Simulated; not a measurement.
System: BaTl₃.

Space group P6_3/mmc. The cell comes from a database of computed structures, not from a measurement.

Input

```
crystal:
  lattice:
    - [7.8222033998, 0.0, 0.0]
    - [-3.9111016999, 6.7742268578, 0.0]
    - [0.0, 0.0, 5.08393808]
  atoms:
    - { symbol: Ba, position: [0.33333333, 0.66666667, 0.75] }
    - { symbol: Ba, position: [0.66666667, 0.33333333, 0.25] }
    - { symbol: Tl, position: [0.14687964, 0.29375928, 0.25] }
    - { symbol: Tl, position: [0.70624072, 0.85312036, 0.25] }
    - { symbol: Tl, position: [0.14687964, 0.85312036, 0.25] }
    - { symbol: Tl, position: [0.85312036, 0.70624072, 0.75] }
    - { symbol: Tl, position: [0.29375928, 0.14687964, 0.75] }
    - { symbol: Tl, position: [0.85312036, 0.14687964, 0.75] }
basis:
  ecutwfc: 420
  fft_grid_basis: typed
kpoints:
  mp_grid: { grid: [6, 6, 8] }
hamiltonian:
  xc: pbe
  pseudopotentials: { kind: paw }
scf:
  occupations: { method: gaussian, width: 0.05 }
output:
  forces: true
  stress: true
  eigenvalues: true
  bader: true
  write_density: true
  volumetric_format: npy
  elf: true
```

Command:

```sh
dft run input.yaml --threads 2 --pin off --max-ram 4096MiB --backend cpu --events-out ev --progress --plain --runs-dir out
```

The picture shows the conventional cell (a = 7.82 Å, b = 7.82 Å, c = 5.08 Å, α = 90.00°, β = 90.00°, γ = 120.00°).

Computed with DFT PBE, scalar-relativistic, plane waves, PAW.

Predict the deformation density (crystal less neutral atoms): where will charge gather?

Tl–Tl (3.23 Å): Δρ is +0.019 e/Å³ at the midpoint. Ba–Tl (3.58 Å): Δρ is +0.005 e/Å³ at the midpoint. Over the whole cell, outside the masked cores, the largest gain, 0.02 e/Å³, lies 1.6 Å from a thallium nucleus, and the largest loss lies at the edge of the masked core of Tl. The rearranged charge, half the integral of |Δρ|, is about 0.15 e an atom.

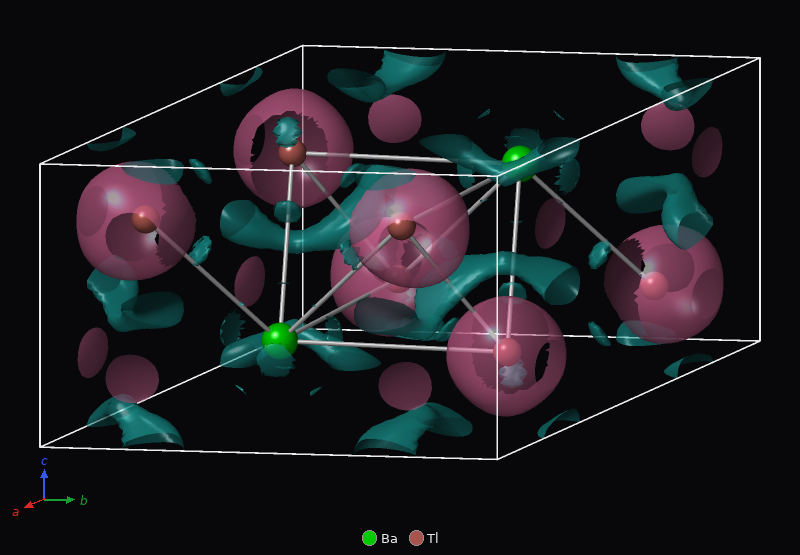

Computed deformation density: teal surfaces at +0.015 and pink ones at −0.015 e/Å³, in the conventional cell seen at an oblique angle (the regions close to the nuclei are left out).

Cores are masked to 1.0 Å (Ba) and 0.9 Å (Tl).

In a PAW calculation such maps are meaningful between the atoms, not at the nuclei.

The run took 63 s on 2 threads of Arm Neoverse N1, on a shared host, peak memory 0.76 GiB.
